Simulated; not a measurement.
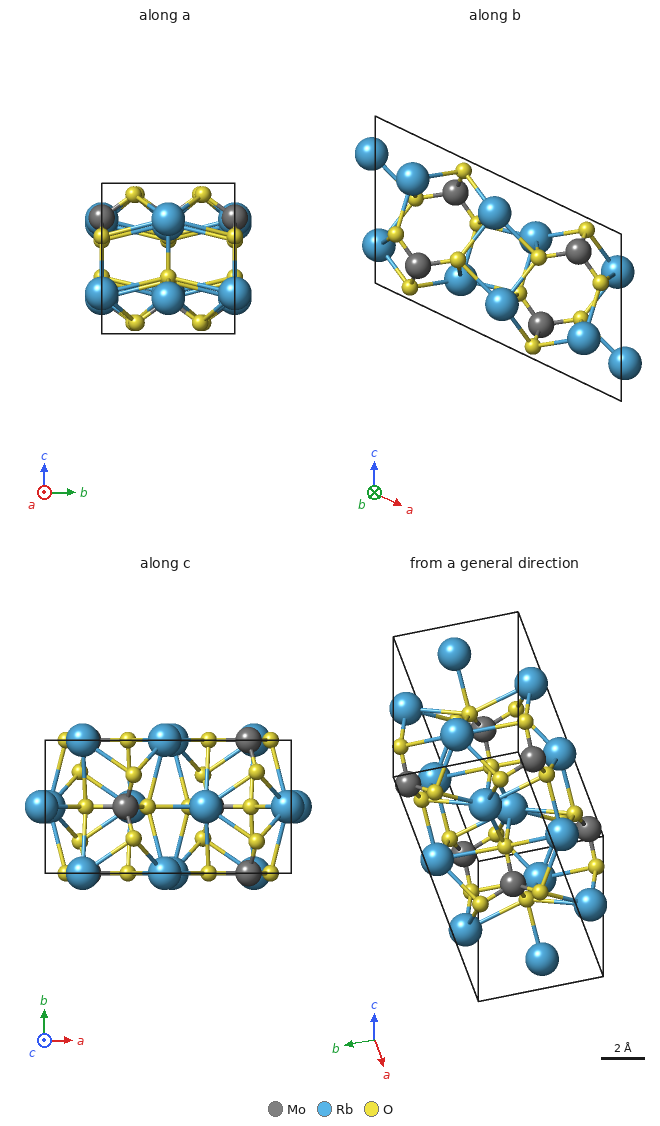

View along the a axis, along the b axis, along the c axis and from a general direction, drawn as a ball-and-stick model. Thin lines show the conventional unit cell, with boundary atoms drawn in all their periodic places.

Lattice: a = 12.854 Å, b = 6.269 Å, c = 7.862 Å, α = 90.00°, β = 115.64°, γ = 90.00°.

Sticks mark Mo–O up to 2.33 Å, O–Rb up to 3.59 Å (cut-off distances).

Determine the stoichiometry.

Rb2MoO4. The cell holds 8 Rb, 4 Mo, 16 O, counting shared atoms by their share.

What are the crystal system and the lattice centring?

Base-centred monoclinic.

What are the neighbours of O?

Each O has four Rb and one Mo (about 2.7 to 3.3 Å to Rb, 1.8 to 1.9 Å to Mo).

What kind of network do the bonds form?

With all bonds counted the structure is a three-dimensional framework. Leaving out the bonds to Rb, what remains is separate MoO4 groups.

The structure is a structure as deposited in the Crystallography Open Database, scaled to 100.8 % of the listed volume; no relaxation was done. The program was used for an electronic-structure calculation on it.

At this level of theory the cell isn't at rest (stretched, at -5 GPa and force components up to 2.9 eV/Å), so its distances can differ from those at equilibrium, the more so the softer the solid.

Time and hardware: the run behind this (14 atoms in its input) needed 75 s on one thread of Arm Neoverse V1, with a peak memory of 1 GiB. Command: `dft run input.yaml --threads 1 --pin off --max-ram 2560MiB --backend cpu --events-out ev --progress --plain --runs-dir out`. The host was shared with other jobs. The program was a development build.
